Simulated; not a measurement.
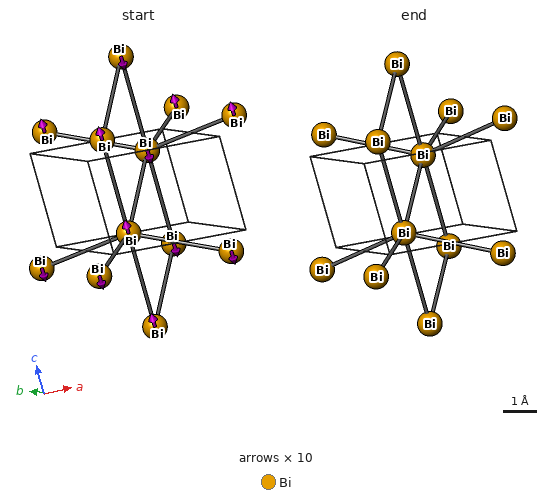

The structure of solid Bi (set up in C2/m) before (left) and after (right) a relaxation, at one scale. The purple arrows give the displacements (the part carried along by the change of the cell is left out), magnified 10 times.

The picture is a ball-and-stick view of the cell of the calculation, seen from a free direction.

The run lets cell and atoms move.

Method: Kohn-Sham DFT of a periodic cell, r2SCAN, built-in PAW.

The input:
```yaml
crystal:
  lattice:
    - [3.488598, -3.132578, 0.0]
    - [3.488598, 3.132578, 0.0]
    - [-1.260235, 0.0, 3.11355]
  atoms:
    - { symbol: Bi, position: [0.753061, 0.753061, 0.857382] }
    - { symbol: Bi, position: [0.246939, 0.246939, 0.142618] }
hamiltonian:
  xc: r2scan
  pseudopotentials: { kind: paw }
kpoints:
  mp_grid: { grid: [6, 6, 9] }
scf:
  occupations: { method: fermi_dirac, width: 0.05 }
output:
  forces: true
  stress: true
  eigenvalues: true
relax:
  f_tol: 0.01
  max_steps: 40
  cell: { stress_tol: 0.05, p_target: 5.0 }
```

Command:
```bash
dft run input.yaml --threads 2 --pin off --max-ram 5632MiB --backend cpu --events-out ev --progress --plain --runs-dir out
```

**What changed between the two?**

The largest moves relative to the cell, 0.051 Å, are those of Bi atoms. Cell: a = b 4.689 → 4.535 Å (−3.3 %), c 3.359 → 3.286 Å (−2.2 %), α 106.2° → 106.9°, β 106.2° → 106.9°, γ 83.8° → 82.4°. Volume −9.2 %. Near-neighbour distances that change, for instance: Bi–Bi 3.446 → 3.315 Å, Bi–Bi 3.281 → 3.169 Å, Bi–Bi 3.212 → 3.118 Å, Bi–Bi 3.359 → 3.286 Å. Bond angles that change, for instance: Bi–Bi–Bi 145.4° → 141.1°, Bi–Bi–Bi 155.8° → 159.2°, Bi–Bi–Bi 71.8° → 74.0°. The space group stays C2/m (No. 12). Over 11 accepted moves (13 points after the start) the energy rises by 34.7 meV per atom. With the target pressure of 5 GPa, the enthalpy E + pV changes by −62.9 meV per atom. Largest force component: 0.12 eV/Å at the start, 0.0046 eV/Å at the end. The pressure goes from −0.82 to 4.98 GPa. The SCF was repeated twice at an unchanged geometry on a basis and grid sized afresh for the cell, which shifted the energy by 0.4 meV per atom at most.

Timing: the r2SCAN cell relaxation behind this (2 atoms in its input) needed 2.4 min on 2 threads of Arm Neoverse V1, with a peak memory of 0.57 GiB. The host was shared, and the program was a development build.
